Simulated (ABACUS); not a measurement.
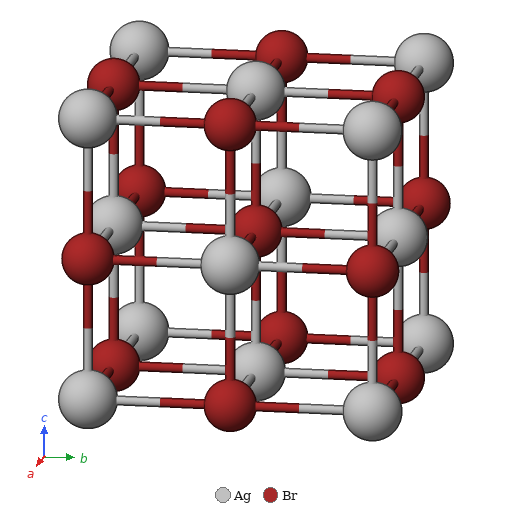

System: AgBr, space group Fm-3m (No. 225). The picture shows the conventional cell.

Input of the run:
```
INPUT_PARAMETERS
suffix              AgBr
calculation         scf
basis_type          pw
pseudo_dir          ./
symmetry            1
dft_functional      pbesol
ecutwfc             82
pseudo_rcut         10
nspin               1
nbands              17
ks_solver           dav
smearing_method     fd
smearing_sigma      0.00367493
scf_thr             1e-08
scf_nmax            100
mixing_type         broyden
mixing_beta         0.7
cal_force           1
cal_stress          1
kpar                4
```

Run as:
```bash
OMP_NUM_THREADS=1 mpirun -np 4 abacus > log
```

Calculation (ABACUS 3.10.1): DFT in plane waves or numerical atomic orbitals with pseudopotentials, no spin polarisation; energies at scaled volumes of the given cell, shape and fractions fixed, counted from the fit's minimum, third-order Birch-Murnaghan fit. Level: PBEsol.

| setting | value |
| --- | --- |
| k mesh | 6×6×6 |
| occupations | Fermi–Dirac |
| smearing width | 0.05 eV |
| potentials | PseudoDojo NC SR 0.5 PBE standard |
| wave cutoff | 1116 eV |
| density cutoff | 4463 eV |
| program settings | basis pw |

Describe the result: the energy and pressure against volume. The volume takes the values 22.23, 23.17, 24.12, 25.06 Å³/atom.

A third-order Birch–Murnaghan fit gives V0 = 22.88 Å³/atom, B0 = 52.5 GPa and B′ = 5.4. The energy is 3.25 meV/atom at volume 22.23 Å³/atom and 28.10 meV/atom at 25.06 Å³/atom; the lowest computed point is at volume 23.17 Å³/atom (0.60 meV/atom), and no other minimum shows. The pressure falls from 1.57 GPa at volume 22.23 Å³/atom to −3.81 GPa at 25.06 Å³/atom, and changes sign near 22.87 Å³/atom.

```csv
volume (Å³/atom),energy (meV/atom),pressure (GPa)
22.23,3.25,1.57
23.17,0.60,-0.74
24.12,9.81,-2.48
25.06,28.10,-3.81
```

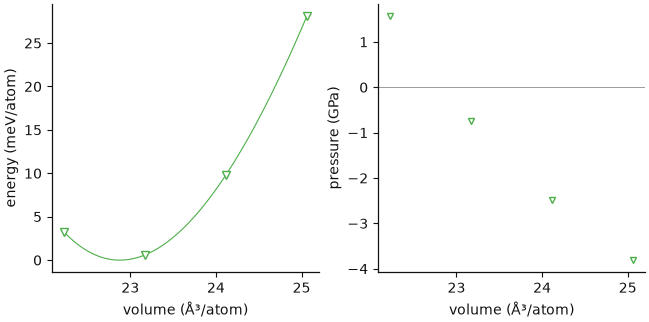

Timing: 5 timed runs behind this (PBEsol equation of state; inputs of 2 atoms) needed 12 to 54 s of wall time each (median 14 s), on 4 MPI ranks of Intel Xeon Platinum 8259CL (Skylake/Cascade Lake). The hosts were shared, so the times are rough.
